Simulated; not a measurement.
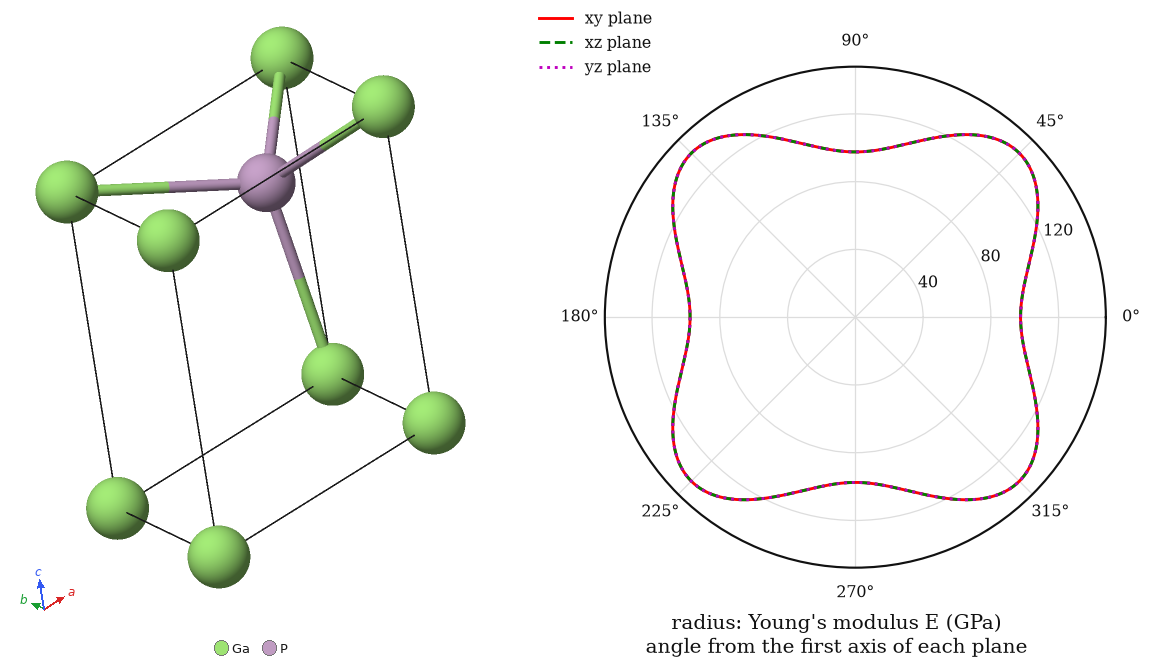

Computed with an electronic-structure code: plane-wave DFT, no spin polarisation; elastic constants in Voigt order on the axes of the given cell. Level: PBEsol.

- k mesh: 6×6×6
- occupations: fixed
- potentials: built-in PAW
- wave cutoff: 420 eV
- density cutoff: 1680 eV
- program settings: xc grid level 2, xc grid task forces

Structure:
```xyz
2
Lattice="0.0000 2.7252 2.7252 2.7252 0.0000 2.7252 2.7252 2.7252 0.0000" Properties=species:S:1:pos:R:3 pbc="T T T"
Ga    0.0000    0.0000    0.0000
P     4.0879    4.0879    4.0879
```

Young's modulus as a function of direction in the xy, xz and yz planes for GaP, space group F-43m (No. 216). The cell is drawn beside the plot.

Over all directions E runs from 98 to 158 GPa, a ratio of 1.62. E is 98 GPa along x, y and z alike, and 158 GPa along the body diagonal x + y + z. The Hill averages are K = 83 GPa and G = 53 GPa; K/G = 1.57.

Input of the run:
```
crystal:
  lattice:
    - [0.0, 2.72525, 2.72525]
    - [2.72525, 0.0, 2.72525]
    - [2.72525, 2.72525, 0.0]
  atoms:
    - { symbol: Ga, position: [0.0, 0.0, 0.0] }
    - { symbol: P, position: [0.75, 0.75, 0.75] }
hamiltonian:
  xc: pbesol
  pseudopotentials: { kind: paw }
kpoints:
  mp_grid: { grid: [6, 6, 6] }
scf:
  occupations: { method: fixed }
output:
  forces: true
  stress: true
elastic:
  mode: relaxed_ion
  stencil: two_point
```

Command:
```bash
dft run input.yaml --threads 2 --pin off --max-ram 5632MiB --backend cpu --events-out ev --progress --plain --runs-dir out
```

The PBEsol elastic-constant run behind this (2 atoms in its input) took 11 s (wall time) on 2 threads of Arm Neoverse V1, with a peak memory of 0.34 GiB. The host was shared with other jobs. The program was a development build.
